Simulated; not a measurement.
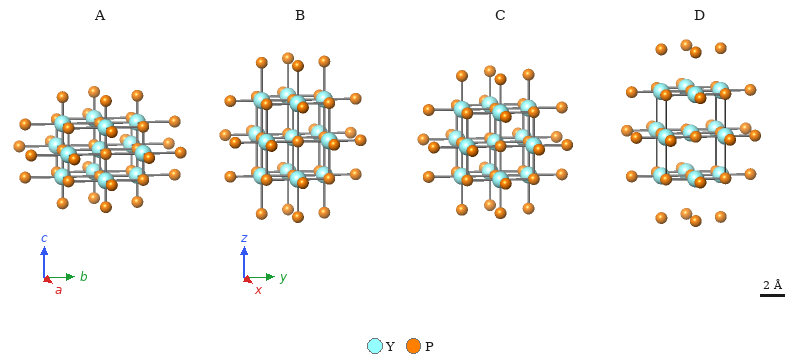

Crystalline YP (Fm-3m): the ratio of the cell's length along z to its lengths across, counted as 1 for the reference, is changed at fixed volume (a tetragonal or Bain path), with the atoms kept at their fractional coordinates. x, y and z are the Cartesian axes of the input. A ball-and-stick model of the conventional cell (4 times the calculation's cell), seen along the a axis, with a slight tilt. Lengths and directions refer to the drawn axes.

All numbers below come from DFT PBEsol, scalar-relativistic, plane waves, PAW. Set-up: plane-wave cutoff 420 eV; k-point mesh 16 × 16 × 16; occupations gaussian; smearing width 0.15 eV; no spin polarisation. Energies (free energies at the smearing named) are counted from the cell as listed in its source, which wasn't relaxed.

Rank the frames from lowest to highest energy.

Lowest first: C (the relative ratio 1.00, 0 meV/atom), B (the relative ratio 1.20, 220 meV/atom), D (the relative ratio 1.414, 748 meV/atom), A (the relative ratio 0.707, 1525 meV/atom). Over the whole scan: the lowest computed point lies at the relative ratio 1.00 (0 meV/atom). The unrelaxed reference is under a pressure of −2.7 GPa. The distortion takes the space group from Fm-3m to I4/mmm. At the relative ratio 1.414 the cell of the drawing goes a 5.662 → 5.045 Å, b 5.662 → 5.045 Å, c 5.662 → 7.133 Å.

Timing: 7 of the runs behind this (PBEsol single point; inputs of 2 atoms) took 5.7 to 14 s of wall time each (median 9.9 s), on one thread (processor not recorded). Launch command: `dft run input.yaml --threads 1 --pin off --max-ram 1228MiB --backend cpu --events-out ev --progress --plain --runs-dir out`. The program was a development build.
